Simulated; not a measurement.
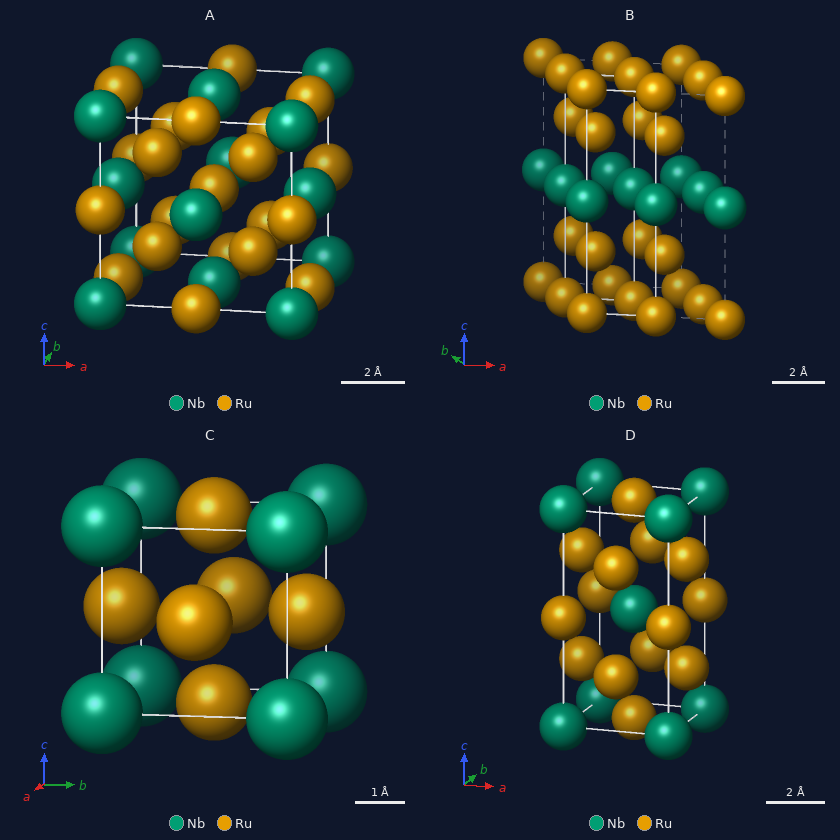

Four structures of NbRu3, each relaxed to rest (conventional cells in solid outline, small ones repeated, each panel with its own scale). Method: DFT PBE, scalar-relativistic, plane waves, PAW, without spin polarisation.

What are the structures shown?

A: D0₃ (BiF₃ or Fe₃Al type), Fm-3m; B: 4 atoms a cell on a primitive hexagonal lattice, P-6m2; C: Cu₃Au (L1₂) type, Pm-3m; D: 8 atoms a cell on a body-centred tetragonal lattice, I4/mmm.

Which of these is lowest in energy, and how far above it do the others lie?

C, then D (+55 meV/atom), B (+179 meV/atom) and A (+369 meV/atom), energies at zero smearing.

Collect the results in a table.

| panel | structure | E − E(lowest) (meV/atom) | volume (Å³/atom) | gap (eV) |
| --- | --- | --- | --- | --- |
| C | Pm-3m | 0 | 14.8 | metal |
| D | I4/mmm | 55 | 14.8 | metal |
| B | P-6m2 | 179 | 14.8 | metal |
| A | Fm-3m | 369 | 15.1 | metal |

Some of these may be structure types tried for this composition rather than known phases, and the most stable form need not be among them. Gaps are taken on the k-mesh, the band path or extra points of each run.

Wall-clock times with 4 atoms in the input: PBE single point, 50 s; PBE cell relaxation (3 runs), 28 s to 5.4 min each. They ran on one thread of various Arm Neoverse and Intel Xeon processors. This isn't a like-for-like benchmark. The hosts were shared, and the program was a development build.
